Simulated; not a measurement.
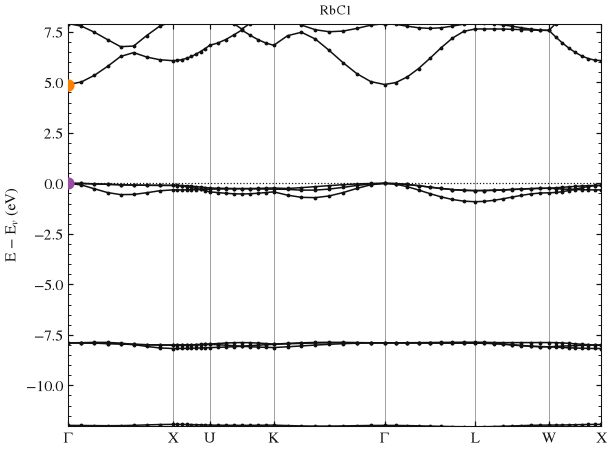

Band structure of RbCl, space group Fm-3m (No. 225), 2 atoms in the cell. Method: DFT, PBEsol, all-electron PAW with datasets made for the crystal, scalar-relativistic, no spin polarisation, 7×7×7 k mesh, 220 eV cutoff, Fermi-Dirac smearing of 0.02 eV. Energies are counted from the top of the valence band. The path runs straight from each named point to the next.

An insulator. The gap along this path is 4.89 eV and direct: both edges lie at Γ. Three bands meet at the valence-band top at Γ: it is triply degenerate (spin aside). The top valence band spans 0.4 eV and the lowest conduction band 2.7 eV. The direct gaps are 7.06 eV at K, 4.89 eV at Γ and 8.00 eV at L.

Cost: the run behind this (2 atoms in its input) took 5.6 s of wall time on one thread of Intel Xeon 6975P-C (Granite Rapids), with a peak memory of 0.38 GiB. The host was shared with other jobs. The program was a development build.
